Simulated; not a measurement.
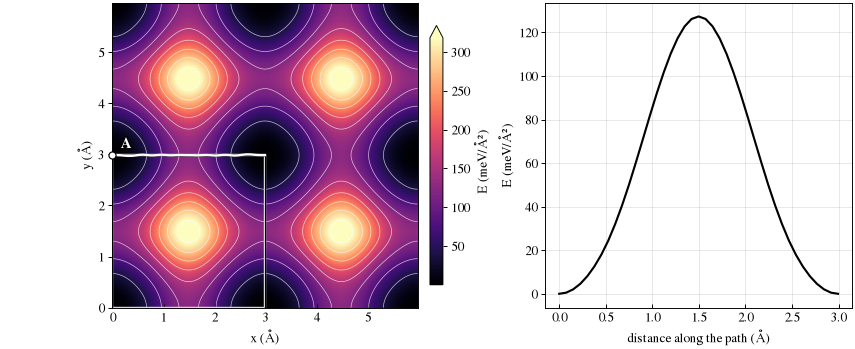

Ta (Fm-3m, No. 225; 4 atoms in the cell). Gamma surface: rigid slide across a plane, one fault a cell; the plane is (0 0 1) of the conventional cell. Places are given modulo a cell vector. The map is drawn in real space over the plane of the slide. Nothing is relaxed (rigid halves, spacing across the cut fixed). The grid has 12 × 12 points; 28 points were computed and 116 follow by symmetry. Energies are in meV/Å², from the lowest grid point. These are results of an electronic-structure code, DFT PBE, scalar-relativistic, plane waves, PAW, not measurements. Settings: cutoff 420 eV, k-mesh 15×15×5 in the order of the run's cell vectors, gaussian smearing 0.15 eV, no spin polarisation.

Drawn: a smooth colour map with a few white contour lines, a line along the lowest path, the outline of one cell of the 2 × 2 shown, one colour for all values above the top of the scale, the energy along the path at the right, the start A. Between grid points the surface is interpolated.

Describe the path and its barrier.

The easiest path leads from the well at (0/12, 0/12) of the cell vectors to its copy one period on. Its highest point lies about 127 meV/Å² above the bottom of the first well on the interpolated surface, at (6/12, 0/12) of the cell vectors. The start is the relaxed structure and all else is held, so a fully relaxed path at this level can only be lower.

Run time: the run behind this (4 atoms in its input) needed 10 min of wall time on 2 threads of Arm Neoverse V1. The command was `dft run input.yaml --threads 2 --pin off --max-ram 4096MiB --backend cpu --events-out ev --progress --plain --runs-dir out`. The host was shared, and the program was a development build.
